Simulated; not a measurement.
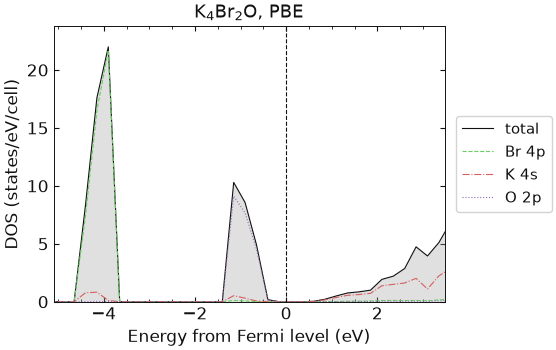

Describe the figure.

Density of states of K4Br2O, space group I4/mmm (No. 139), 7 atoms in the cell. Level of theory: DFT with PBE, PAW plane waves, no spin polarisation, 5×5×5 k mesh, 420 eV cutoff. Energies are counted from the Fermi level. The partial curves are projected on Löwdin-orthogonalised atomic shells; they sum to less than the total at higher energies, where shells without a projector contribute.

There is a gap; over the k points computed it is 0.97 eV. By projected weight, the top eV of the valence band is O 2p almost alone. The tallest peak in the window is at −3.9 eV; by projected weight it is Br 4p almost alone.

The run behind this (7 atoms in its input) took 88 s of wall time on one thread (processor not recorded). The program was a development build.
